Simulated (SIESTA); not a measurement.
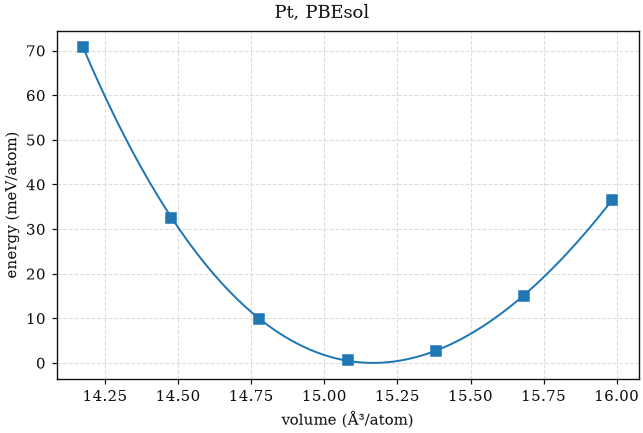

Plotted: energy against volume for Pt, space group Fm-3m (No. 225).

The given structure:
```xyz
1
Lattice="0.0000 1.9609 1.9609 1.9609 0.0000 1.9609 1.9609 1.9609 0.0000" Properties=species:S:1:pos:R:3 pbc="T T T"
Pt    0.0000    0.0000    0.0000
```

Computed with SIESTA 5.4.2: DFT in numerical atomic orbitals with pseudopotentials, no spin polarisation; energies at scaled volumes of the given cell, shape and fractions fixed, counted from the fit's minimum, third-order Birch-Murnaghan fit. Level: PBEsol.

```json
{"setting": "k mesh", "value": "12×12×12"}
{"setting": "occupations", "value": "Fermi–Dirac"}
{"setting": "smearing width", "value": "0.05 eV"}
{"setting": "potentials", "value": "PseudoDojo 0.4 standard, converted to PSML, two zetas on semicore shells"}
{"setting": "program settings", "value": "basis DZP, mesh cutoff 800 Ry"}
```

From this curve and the settings, what does the calculation give for the pressure at the same points?

The pressure falls from 24.55 GPa at volume 14.18 Å³/atom to −13.68 GPa at 15.98 Å³/atom, and changes sign near 15.18 Å³/atom.

```csv
volume (Å³/atom),pressure (GPa)
14.18,24.55
14.48,16.08
14.78,8.19
15.08,1.79
15.38,-3.83
15.68,-9.11
15.98,-13.68
```

Keep in mind: mulliken charges mean little with such far-reaching orbitals; short basis over semicore shells; spin-orbit coupling left out, heavy elements.

Cost: the PBEsol equation of state behind this took 3.9 min of wall time on one thread of Arm Neoverse V1. The host was shared with other jobs, which can slow a run.
